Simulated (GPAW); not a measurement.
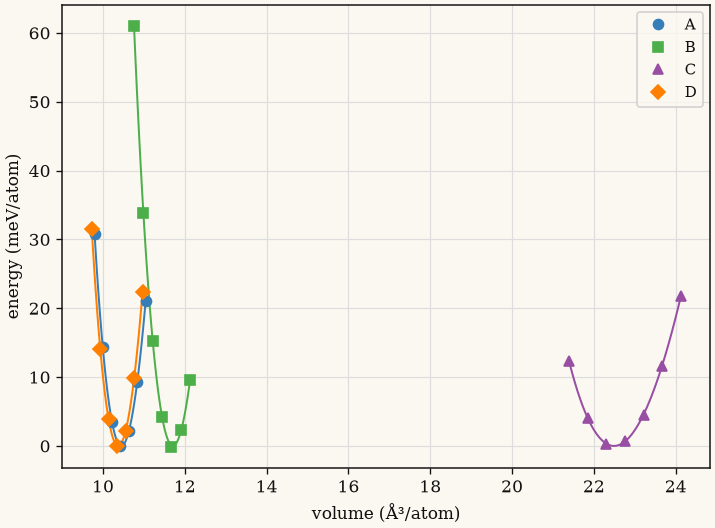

Plotted: energy against volume, with one curve for each compound, for AlN, GaN, SiC and ZnSe (all in space group F-43m (No. 216)). The labels are replaced by letters.

Method: PAW DFT in plane waves, on a grid or in atomic orbitals, no spin polarisation; energies at scaled volumes of the given cell, shape and fractions fixed, counted from the fit's minimum, third-order Birch-Murnaghan fit (GPAW 26.7.0). Level: SCAN.

occupations Fermi–Dirac; smearing width 0.05 eV; potentials GPAW PAW data sets (gpaw data 1.2.1).

> Which letter stands for which compound?

A: AlN; B: GaN; C: ZnSe; D: SiC.

Note: the fit and the printed pressures may not fully agree, or the minimum may lie near the end of the range.

Timing: 4 timed runs behind this (SCAN equation of state; inputs of 2 atoms) took 2.3 to 4.3 min of wall time each, on one thread of various Intel Xeon processors. The hosts were shared with other jobs.
